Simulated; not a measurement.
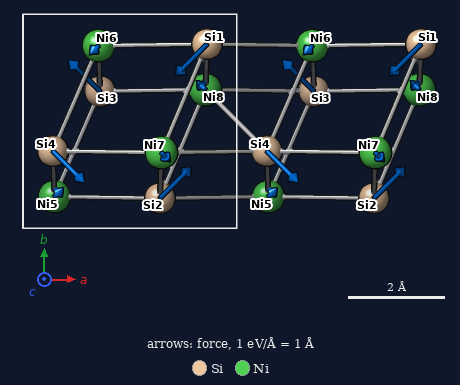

Starting geometry of a crystal of SiNi (built on the database_198 type) (coarse preliminary run) with the computed forces as blue arrows. A ball-and-stick model of the cell of the calculation, repeated 2 × 1 × 1 with one cell outlined, seen along the c axis.

Case: structure reported for this formula (P2_13, No. 198).

All numbers below come from DFT PBE, scalar-relativistic, plane waves, PAW. (plane-wave cutoff 420 eV; k-point mesh 4 × 4 × 4; occupations gaussian; smearing width 0.1 eV; no spin polarisation; cell and atoms relaxed; force threshold 0.04 eV/Å; at most 70 steps)

**Is this structure relaxed? If not, where do the atoms go?**

It isn't relaxed: the largest force vector, on Si atoms, is 1.19 eV/Å. The atoms end up moving mostly along the starting forces (cosine between the two patterns 0.99). The largest moves relative to the cell, 0.11 Å, are those of Si1, Si2, Si3 and Si4. Si2 goes along [1 1 −1]. Largest moves by element: Si 0.11 Å, Ni 0.02 Å. The drawn cell changes as follows: a = b = c 4.497 → 4.520 Å (+0.5 %); the volume changes by +1.6 %. Some distances before and after: Si1–Ni5 2.235 → 2.369 Å, Si1–Ni6 2.474 → 2.410 Å, Si1–Ni6 (another image) 2.415 → 2.450 Å. The space group stays P2_13 (No. 198). After 4 accepted moves (5 points after the start) the energy has fallen by 0.267 eV per cell of the calculation. The largest force component goes from 0.69 to 0.00088 eV/Å. The pressure goes from 3.98 to −0.02 GPa. The SCF was repeated once at an unchanged geometry on a basis and grid sized afresh for the cell, which shifted the energy by 0.4 meV per cell of the calculation at most. The run took 14 s on 1 thread of Intel(R) Xeon(R) 6975P-C (Granite Rapids) (shared host), peak memory 0.4 GiB.
